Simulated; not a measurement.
## Geometry relaxation of GaN

GaN (P6₃mc, 4 atoms in the cell), computed with DFT PBEsol, scalar-relativistic, plane waves, PAW, no spin polarisation.

The structure derives from a Materials Project entry. Figures and captions count atoms from 1; the log counts them from 0 in places.

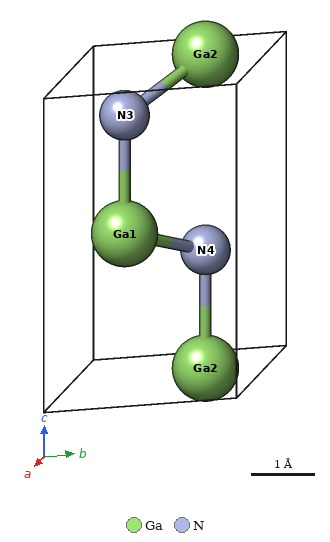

Fig. 1: The structure as given in the input (ball-and-stick view of the cell of the calculation, seen slightly off an axis; atoms are numbered from 1 in the order of the input). An atom can appear more than once, as a periodic image. Near neighbours in the periodic cell (some may lie outside the picture): Ga has 4 N at 1.95 to 1.96 Å; N has 4 Ga at 1.95 to 1.96 Å.

**Input file**
```yaml
crystal:
  lattice:
    - [3.1889304035, 0.0, 0.0]
    - [-1.5944652018, 2.7616947404, 0.0]
    - [0.0, 0.0, 5.19235725]
  atoms:
    - { symbol: Ga, position: [0.66666667, 0.33333333, 0.49908371] }
    - { symbol: Ga, position: [0.33333333, 0.66666667, 0.99908371] }
    - { symbol: "N", position: [0.66666667, 0.33333333, 0.87591629] }
    - { symbol: "N", position: [0.33333333, 0.66666667, 0.37591629] }
basis:
  ecutwfc: 420
kpoints:
  mp_grid: { grid: [9, 9, 6] }
hamiltonian:
  xc: pbesol
scf:
  occupations: { method: gaussian, width: 0.02 }
output:
  forces: true
  stress: true
  eigenvalues: true
  write_density: true
  write_potential: true
  elf: true
  volumetric_format: npy
relax:
  adjacent_minimum: "off"
  f_tol: 0.005
  max_steps: 80
  cell: { stress_tol: 0.05 }
```

Run on 8 threads of Arm Neoverse V1, 24 GiB of memory available, shared host.

Command:
```bash
dft run input.yaml --threads 8 --pin off --max-ram 16384MiB --backend cpu --events-out ev --progress --plain --runs-dir out
```

**Log**
```
Engine: dft, aarch64-unknown-linux-gnu
Pseudopotentials: kind: paw
Pseudopotential: Ga, paw, valence charge 13, recommended cutoff 420 eV (normal), Ga.paw
Pseudopotential: N, paw, valence charge 5, recommended cutoff 420 eV (normal), N.paw
Functional definition: PBEsol
  exchange = pbesol_x
  correlation = pbesol_c
Crystal: 4 atoms, lattice volume = 45.728 Å³
Basis set: ecut = 420 eV, 917 PW (Γ), exchange–correlation on 48×48×72 points (8 copies of the dense FFT grid, shifted against one another)
Bands: 22, of which v1, the nominal top of the filled ones, is band 18 counted from 1 (17 counted from 0)
Symmetry: 12 space group operations
Space group: P63mc (ITA 186), of the structure as read, at distance tolerance 3.6e-5 Å
k-points: 48 of 486 (time reversal used)
Non-local potential: Ga, projectors of the file, l = 0: 2, l = 1: 2, l = 2: 3, l = 3: 1
Non-local potential: N, projectors of the file, l = 0: 2, l = 1: 2, l = 2: 1
PAW form: soft (Blöchl's): semilocal exchange-correlation on the pseudo side does not see the compensation charge
PAW frozen core: Ga, regenerated for the run's functional, and the local potential with it (the file was generated under x = pbe(κ = 0.804, μ = 0.2195149727645171), c = pbe(β = 0.06672455060314922))
PAW frozen core: N, regenerated for the run's functional, and the local potential with it (the file was generated under x = pbe(κ = 0.804, μ = 0.2195149727645171), c = pbe(β = 0.06672455060314922))
PAW one-centre angular grid: Ga, 590 points (default); XC on 64 Gauss nodes
PAW one-centre angular grid: N, 110 points (default); XC on 64 Gauss nodes
Initial density: superposition of atomic densities (neutral atoms: chi_scale 0, normalization atom), corrected by the library's trained network
Initial wavefunctions: pseudopotential atomic-orbital guess
Functional: x = pbesol(κ = 0.804, μ = 0.12345679012345678), c = pbesol(β = 0.046)
SCF iter   1: F=—  HF=-8245.713497 eV  |F-HF|=—  |Δ(HF+E_count)|=         —  Δρ=1.27e-2  dr2=7.15e-2  ethr=1.77e-3  ⟨swp⟩=5.3  Hψ=4351  notcnv=0
preconditioner: auto → Resta (q_TF=auto, 2.622 Å⁻¹)  ε∞=5.0  [insulator: Δε(μ)=1.749 eV  Ē_g=16.462 eV  σ=0.020 eV  W_gap=1.00  n_scr=22 (ndim 8)  ℏωp=32.9 eV  f_vac=0.009  D(μ)=0.00/eV (n_scr^D=0)  ε∞_Penn≈5.0]
SCF iter   2: F=—  HF=-8245.693356 eV  |F-HF|=—  |Δ(HF+E_count)|=   2.01e-2  Δρ=1.87e-3  dr2=1.62e-3  ethr=1.99e-4  ⟨swp⟩=2.1  Hψ=1849  notcnv=0
SCF iter   3: F=—  HF=-8245.693169 eV  |F-HF|=—  |Δ(HF+E_count)|=   1.87e-4  Δρ=8.90e-4  dr2=2.72e-4  ethr=4.51e-6  ⟨swp⟩=2.2  Hψ=1433  notcnv=0
SCF iter   4: F=—  HF=-8245.693190 eV  |F-HF|=—  |Δ(HF+E_count)|=   2.12e-5  Δρ=1.60e-4  dr2=1.32e-5  ethr=7.55e-7  ⟨swp⟩=2.0  Hψ=1920  notcnv=0
SCF iter   5: F=—  HF=-8245.693166 eV  |F-HF|=—  |Δ(HF+E_count)|=   2.41e-5  Δρ=1.07e-4  dr2=3.31e-6  ethr=3.66e-8  ⟨swp⟩=2.0  Hψ=1912  notcnv=0
SCF iter   6: F=—  HF=-8245.693168 eV  |F-HF|=—  |Δ(HF+E_count)|=   2.06e-6  Δρ=1.92e-5  dr2=1.25e-7  ethr=9.19e-9  ⟨swp⟩=2.7  Hψ=1896  notcnv=0
SCF iter   7: F=-8245.693168 eV  HF=-8245.693168 eV  |F-HF|=5.21e-9  |Δ(HF+E_count)|=   8.21e-8  Δρ=3.05e-6  dr2=4.15e-9  ethr=2.78e-10  ⟨swp⟩=7.0  Hψ=5855  notcnv=0
SCF 1 converged in 7 iterations: F = -8245.693168 eV  dr2 = 4.15e-9
  greatest PAW one-centre occupation: 0.995 electrons in one spin orbital (limit 2), on the Ga atom at site 0 (counted from 0), in its partial waves of l = 2
relax step   1: F+E_penalty+E_count = -8245.69316828 eV  Δ(F+E_penalty+E_count) = +0.000e0 eV  max|allowed force component| = 5.576e-3 eV/Å  Δτ_max = 0.0000 Å  P = -0.992 GPa  Ω = 45.728 Å³  (7 SCF iters, dr2 threshold 1.00e-7 eV, accepted)
Crystal: 4 atoms, lattice volume = 45.584 Å³
Basis set: ecut = 420 eV, 893 PW (Γ), exchange–correlation on 48×48×72 points (8 copies of the dense FFT grid, shifted against one another)
Initial density: handed on by an earlier stage of this run
Initial wavefunctions: those handed on with the density
iter 1 solved again at ethr=4.91e-7 eV; its pass at ethr=3.10e-3 eV (dr2=1.77e-4 eV) is discarded
SCF iter   1: F=—  HF=-8245.694343 eV  |F-HF|=—  |Δ(HF+E_count)|=         —  Δρ=5.99e-4  dr2=1.80e-4  ethr=4.91e-7  ⟨swp⟩=2.4  Hψ=5244  notcnv=0
preconditioner: auto → Resta (q_TF=auto, 2.623 Å⁻¹)  ε∞=5.0  [insulator: Δε(μ)=1.866 eV  Ē_g=16.507 eV  σ=0.020 eV  W_gap=1.00  n_scr=22 (ndim 8)  ℏωp=33.0 eV  f_vac=0.007  D(μ)=0.00/eV (n_scr^D=0)  ε∞_Penn≈5.0]
SCF iter   2: F=—  HF=-8245.694279 eV  |F-HF|=—  |Δ(HF+E_count)|=   6.35e-5  Δρ=1.36e-4  dr2=7.88e-6  ethr=4.91e-7  ⟨swp⟩=2.0  Hψ=1348  notcnv=0
SCF iter   3: F=—  HF=-8245.694279 eV  |F-HF|=—  |Δ(HF+E_count)|=   1.89e-7  Δρ=7.81e-5  dr2=2.31e-6  ethr=1.11e-9  ⟨swp⟩=9.0  Hψ=8361  notcnv=0
SCF iter   4: F=-8245.694279 eV  HF=-8245.694279 eV  |F-HF|=1.94e-7  |Δ(HF+E_count)|=   3.50e-7  Δρ=1.69e-5  dr2=1.14e-7  ethr=1.11e-9  ⟨swp⟩=6.0  Hψ=6877  notcnv=0
SCF 2 converged in 4 iterations: F = -8245.694279 eV  dr2 = 1.14e-7
  greatest PAW one-centre occupation: 0.995 electrons in one spin orbital (limit 2), on the Ga atom at site 1 (counted from 0), in its partial waves of l = 2
relax step   2: F+E_penalty+E_count = -8245.69427903 eV  Δ(F+E_penalty+E_count) = -1.111e-3 eV  max|allowed force component| = 3.622e-3 eV/Å  Δτ_max = 0.0004 Å  P = -0.392 GPa  Ω = 45.584 Å³  energy of the carried Pulay correction = +4.756e-4 eV  (4 SCF iters, dr2 threshold 4.00e-7 eV, accepted)
Crystal: 4 atoms, lattice volume = 45.490 Å³
iter 1 solved again at ethr=2.17e-7 eV; its pass at ethr=3.10e-3 eV (dr2=7.82e-5 eV) is discarded
SCF iter   1: F=—  HF=-8245.694743 eV  |F-HF|=—  |Δ(HF+E_count)|=         —  Δρ=3.93e-4  dr2=7.93e-5  ethr=2.17e-7  ⟨swp⟩=2.2  Hψ=5095  notcnv=0
preconditioner: auto → Resta (q_TF=auto, 2.624 Å⁻¹)  ε∞=5.0  [insulator: Δε(μ)=1.878 eV  Ē_g=16.521 eV  σ=0.020 eV  W_gap=1.00  n_scr=22 (ndim 8)  ℏωp=33.0 eV  f_vac=0.007  D(μ)=0.00/eV (n_scr^D=0)  ε∞_Penn≈5.0]
SCF iter   2: F=—  HF=-8245.694706 eV  |F-HF|=—  |Δ(HF+E_count)|=   3.69e-5  Δρ=8.74e-5  dr2=3.84e-6  ethr=2.17e-7  ⟨swp⟩=2.0  Hψ=1348  notcnv=0
SCF iter   3: F=—  HF=-8245.694706 eV  |F-HF|=—  |Δ(HF+E_count)|=   4.91e-8  Δρ=5.22e-5  dr2=1.14e-6  ethr=1.11e-9  ⟨swp⟩=9.0  Hψ=7784  notcnv=0
SCF iter   4: F=-8245.694706 eV  HF=-8245.694706 eV  |F-HF|=4.76e-9  |Δ(HF+E_count)|=   2.12e-7  Δρ=6.98e-6  dr2=1.90e-8  ethr=1.11e-9  ⟨swp⟩=8.9  Hψ=7261  notcnv=0
SCF 3 converged in 4 iterations: F = -8245.694706 eV  dr2 = 1.90e-8
relax step   3: F+E_penalty+E_count = -8245.69470630 eV  Δ(F+E_penalty+E_count) = -4.273e-4 eV  max|allowed force component| = 1.053e-3 eV/Å  Δτ_max = 0.0001 Å  P = +0.005 GPa  Ω = 45.490 Å³  energy of the carried Pulay correction = +7.876e-4 eV  (4 SCF iters, dr2 threshold 4.00e-7 eV, accepted)
Initial wavefunctions: pseudopotential atomic-orbital guess (no wavefunctions were taken with the density)
iter 1 solved again at ethr=2.09e-8 eV; its pass at ethr=3.10e-3 eV (dr2=7.51e-6 eV) is discarded
SCF iter   1: F=—  HF=-8245.694025 eV  |F-HF|=—  |Δ(HF+E_count)|=         —  Δρ=2.78e-5  dr2=6.20e-8  ethr=2.09e-8  ⟨swp⟩=3.1  Hψ=7502  notcnv=0
preconditioner: auto → Resta (q_TF=auto, 2.624 Å⁻¹)  ε∞=5.0  [insulator: Δε(μ)=1.875 eV  Ē_g=16.521 eV  σ=0.020 eV  W_gap=1.00  n_scr=22 (ndim 8)  ℏωp=33.0 eV  f_vac=0.007  D(μ)=0.00/eV (n_scr^D=0)  ε∞_Penn≈5.0]
SCF iter   2: F=—  HF=-8245.694012 eV  |F-HF|=—  |Δ(HF+E_count)|=   1.39e-5  Δρ=1.58e-5  dr2=2.86e-8  ethr=1.72e-10  ⟨swp⟩=2.0  Hψ=1920  notcnv=0
SCF iter   3: F=—  HF=-8245.694012 eV  |F-HF|=—  |Δ(HF+E_count)|=   2.83e-8  Δρ=6.31e-6  dr2=4.90e-9  ethr=7.94e-11  ⟨swp⟩=3.0  Hψ=2161  notcnv=0
SCF iter   4: F=—  HF=-8245.694012 eV  |F-HF|=—  |Δ(HF+E_count)|=   6.50e-9  Δρ=1.01e-6  dr2=3.28e-10  ethr=1.36e-11  ⟨swp⟩=2.0  Hψ=1874  notcnv=0
SCF iter   5: F=—  HF=-8245.694012 eV  |F-HF|=—  |Δ(HF+E_count)|=  1.91e-10  Δρ=4.33e-7  dr2=9.96e-11  ethr=1.00e-12  ⟨swp⟩=2.0  Hψ=1733  notcnv=0
SCF iter   6: F=-8245.694012 eV  HF=-8245.694012 eV  |F-HF|=0.00e0  |Δ(HF+E_count)|=  8.73e-11  Δρ=8.89e-8  dr2=4.74e-12  ethr=1.00e-12  ⟨swp⟩=5.0  Hψ=4637  notcnv=0
SCF 4 converged in 6 iterations: F = -8245.694012 eV  dr2 = 4.74e-12
relax step   4: F+E_penalty+E_count = -8245.69401154 eV  Δ(F+E_penalty+E_count) = +6.948e-4 eV  max|allowed force component| = 1.104e-3 eV/Å  Δτ_max = 0.0000 Å  P = -0.018 GPa  Ω = 45.490 Å³  stress off target by 2.35e-2 GPa  SCF on the basis re-selected at this cell (its energy is not comparable with the rows above)  (6 SCF iters)
```

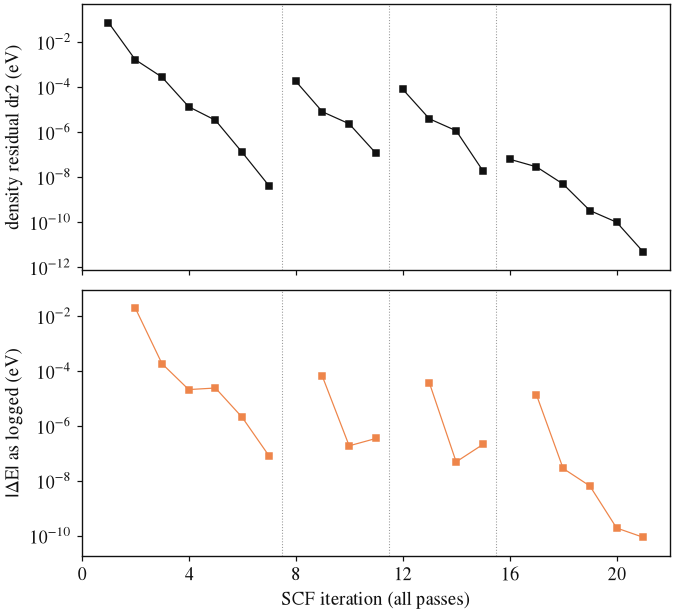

Fig. 2: Convergence of the self-consistent field: density residual dr2 and size of the energy change against the SCF iteration. The dotted lines part the SCF passes of the relaxation: geometry steps, rejected trials and re-solves on a re-selected basis. The passes take 7, 4, 4 and 6 iterations.

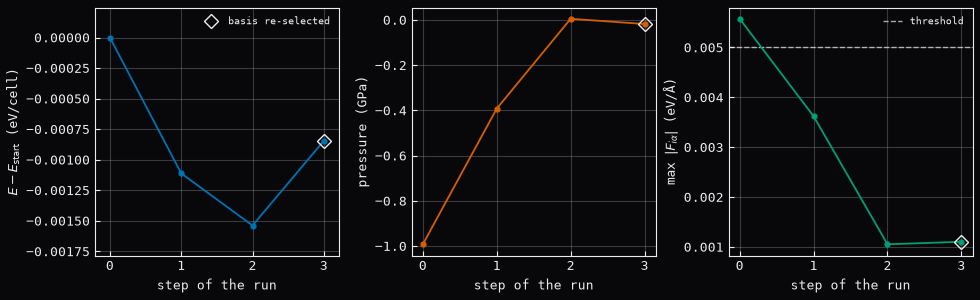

Fig. 3: Progress of the relaxation, step by step (the first geometry is step 0 here and step 1 in the log). Over 2 geometry steps the energy falls by 1.5 meV per cell of the calculation. Largest force component: 0.0056 eV/Å at the start, 0.0011 eV/Å at the end. The pressure goes from −0.99 to −0.02 GPa. No atom moves by more than 0.005 Å relative to the cell. Cell: a = b 3.189 → 3.183 Å (−0.2 %), c 5.192 → 5.185 Å (−0.1 %). Volume −0.5 %. The space group stays P6_3mc (No. 186). A last SCF at the same geometry on a re-selected plane-wave basis shifts the energy by +0.7 meV per cell of the calculation. (Atoms are counted from 1 in the order of the input.)

```
basis re-selected at this cell: Δ(F+E_penalty+E_count) = +6.948e-4 eV, ΔP = -0.023 GPa vs the last step (what re-selecting the basis moved, of the pressure what is left beyond the Pulay correction that the steps carried, after the strain that the cell walked since its last selection, with what the two solves' SCF thresholds leave and, on support functions, any second-order correction that the steps lacked; it is no measure of the basis error at this ecutwfc). This SCF's stress stands 2.35e-2 GPa from its target on what of the cell is left free (relax.cell.stress_tol is 5.00e-2 GPa) and its largest allowed force component is 1.10e-3 eV/Å (relax.f_tol is 5.00e-3 eV/Å): within both
SCF converged after 6 iterations
Free energy (F): -8245.694012 eV
Harris-Foulkes:  -8245.694012 eV  (|F-HF|=0.00e0)
Internal energy: -8245.694012 eV  (E = F + TS)
E sigma→0 (E₀):  -8245.694012 eV
Fermi energy:    10.559497 eV
--- Per-component energies (eV) ---
  E_band       = -13.170655
  E_kinetic    = 493.532983
  E_local      = -3897.504202  (includes V_loc(G=0)·N_el)
  E_nonlocal   = 951.064494
  E_hartree    = 1790.960862
  E_xc         = -255.409179
  E_vxc        = -267.767381  (∫ρ·V_xc dr)
  E_paw        = -4152.066343  (= ΣΔE_a)
  E_vpaw       = -874.418292  (= ΣTr[D̂ρ^β])
  E_aug_tail   = 0.000111  (compensation charges beyond the density's cutoff)
  E_ewald      = -3178.054891
  E_core_change = 1.782153  (= ΣΔE_core)
  E_smearing   = -0.000000  (= −TS)
  E_closure    = -0.000000  (closes the sum)
  Σ components = -8245.694012   (vs F -8245.694012, Δ=0.00e0)
--- Forces (eV/Å), atoms counted from 1 ---
  atom   1  Ga    -0.00000000     0.00000000     0.00110334
  atom   2  Ga     0.00000000    -0.00000000     0.00110334
  atom   3  N     -0.00000000    -0.00000000    -0.00110379
  atom   4  N      0.00000000    -0.00000000    -0.00110379
  max |Σ_I F_I| component: 9.01e-7 eV/Å
--- Stress (GPa, compression-positive) ---
       -0.023479      -0.000000       0.000000
       -0.000000      -0.023479      -0.000000
        0.000000      -0.000000      -0.006544
  P = ⅓ Tr σ = -0.0178 GPa (-0.178 kbar)
--- Band table (eV; the first three rows and the last of 48) ---
  k-point 0: bands = ["-6.3872", "-5.4551", "-3.8621", "-3.8467", "-3.8467", "-3.7850", "-3.7850", "-3.5901", "-3.5901", "-3.4903", "-3.4903", "-2.2234", "2.4684", "8.5744", "8.5744", "9.5785", "9.6219", "9.6219", "11.4969", "13.8222", "18.7286", "19.4376"]
  k-point 1: bands = ["-6.3049", "-5.4865", "-3.8453", "-3.8453", "-3.8399", "-3.7916", "-3.7916", "-3.5808", "-3.5808", "-3.4947", "-3.4947", "-2.5131", "2.9850", "8.6407", "8.6407", "8.7587", "9.5486", "9.5486", "12.1853", "13.8773", "18.5359", "19.4693"]
  k-point 2: bands = ["-6.0857", "-5.5984", "-3.8392", "-3.8392", "-3.8079", "-3.8079", "-3.7476", "-3.5579", "-3.5579", "-3.5084", "-3.5084", "-3.0680", "4.2145", "7.3106", "8.8259", "8.8259", "9.3498", "9.3498", "13.1792", "13.9684", "18.1347", "18.5586"]
  k-point 47: bands = ["-5.2813", "-5.2813", "-3.7266", "-3.7266", "-3.7101", "-3.7101", "-3.5698", "-3.5698", "-3.5448", "-3.5448", "-1.7656", "-1.7656", "3.3898", "3.3898", "5.3492", "5.3492", "8.1230", "8.1230", "15.9625", "15.9625", "16.8237", "16.8237"]
--- Relaxed structure (3 steps of the walk, 3 accepted, 1 SCFs on fresh bases) ---
  F+E_penalty+E_count = -8245.69401154 eV   max|allowed force component| = 1.104e-3 eV/Å   (the final SCF, on the basis selected at the relaxed cell)
  cell:  # Å, volume = 45.4899 Å³
    - [3.182801755429529, 2.8812062974946945e-11, -4.120952192643607e-19]
    - [-1.5914008777397166, 2.7563871753972724, 3.599409311800446e-19]
    - [-6.709916268699377e-19, 2.893401258906064e-19, 5.185199502519441]
  atoms:
    - { symbol: Ga, position: [0.6666666666666665, 0.33333333333333326, 0.49917476324057725] }
    - { symbol: Ga, position: [0.33333333333333326, 0.6666666666666665, 0.9991747632405772] }
    - { symbol: N, position: [0.6666666666666665, 0.33333333333333326, 0.8758252367594228] }
    - { symbol: N, position: [0.33333333333333326, 0.6666666666666665, 0.37582523675942275] }
```

**Trajectory as extended XYZ (Å, eV, eV/Å), 4 frames, from step=1 to step=4**
```
4
Lattice="3.1889 0.0000 0.0000 -1.5945 2.7617 0.0000 0.0000 0.0000 5.1924" Properties=species:S:1:pos:R:3:forces:R:3 step=1 energy=-8245.69317 pressure_GPa=-0.99
Ga    1.5945    0.9206    2.5914    0.0000   0.0000   0.0056
Ga    0.0000    1.8411    5.1876    0.0000   0.0000   0.0056
N     1.5945    0.9206    4.5481    0.0000   0.0000  -0.0056
N     0.0000    1.8411    1.9519    0.0000   0.0000  -0.0056
4
Lattice="3.1850 0.0000 0.0000 -1.5925 2.7583 0.0000 0.0000 0.0000 5.1889" Properties=species:S:1:pos:R:3:forces:R:3 step=2 energy=-8245.69428 pressure_GPa=-0.39
Ga    1.5925    0.9194    2.5901    0.0000   0.0000   0.0036
Ga    0.0000    1.8388    5.1845    0.0000   0.0000   0.0036
N     1.5925    0.9194    4.5447    0.0000   0.0000  -0.0036
N     0.0000    1.8388    1.9502    0.0000   0.0000  -0.0036
4
Lattice="3.1828 0.0000 0.0000 -1.5914 2.7564 0.0000 0.0000 0.0000 5.1852" Properties=species:S:1:pos:R:3:forces:R:3 step=3 energy=-8245.69471 pressure_GPa=0.01
Ga    1.5914    0.9188    2.5883    0.0000   0.0000   0.0010
Ga    0.0000    1.8376    5.1809    0.0000   0.0000   0.0010
N     1.5914    0.9188    4.5413    0.0000   0.0000  -0.0011
N     0.0000    1.8376    1.9487    0.0000   0.0000  -0.0011
4
Lattice="3.1828 0.0000 0.0000 -1.5914 2.7564 0.0000 0.0000 0.0000 5.1852" Properties=species:S:1:pos:R:3:forces:R:3 step=4 energy=-8245.69401 pressure_GPa=-0.02
Ga    1.5914    0.9188    2.5883    0.0000   0.0000   0.0011
Ga    0.0000    1.8376    5.1809    0.0000   0.0000   0.0011
N     1.5914    0.9188    4.5413    0.0000   0.0000  -0.0011
N     0.0000    1.8376    1.9487    0.0000   0.0000  -0.0011
```

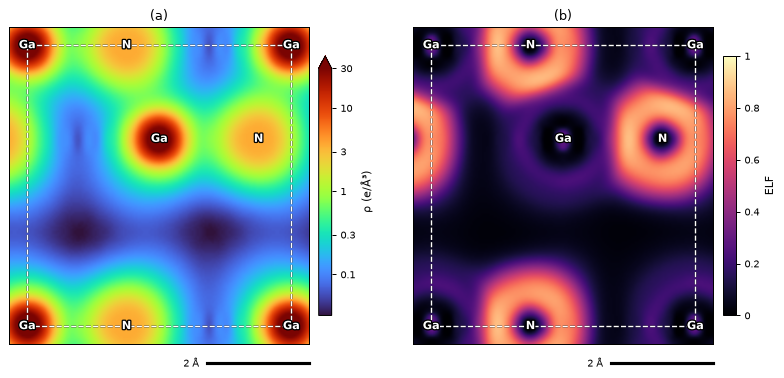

Fig. 4: (a) valence pseudo-density; (b) electron localisation function on the (110) plane of the conventional cell. Atoms in the plane: Ga and N. Ga–N (1.95 Å): the density is about 0.75 e/Å³ at the midpoint; the ELF is about 0.50 at the midpoint. Away from the nuclei the density in this plane falls to 0.03 e/Å³ at its lowest. In a PAW calculation such maps are meaningful between the atoms, not at the nuclei.

**Results in brief**

```tsv
quantity	value
outcome	converged
space group (tolerance 0.01 Å)	P6₃mc (186)
electrons treated	36
free energy	−8245.6940 eV
Fermi energy	10.559 eV
gap on the k-point mesh	1.88 eV
pressure	−0.02 GPa
final volume	45.49 Å³
largest force (length of the vector) at the end	0.001 eV/Å
final cell	a = 3.183 Å, b = 3.183 Å, c = 5.185 Å, α = 90.00°, β = 90.00°, γ = 120.00°
wall time	4.3 s (CPU time 30 s)
peak memory	0.34 GiB
```
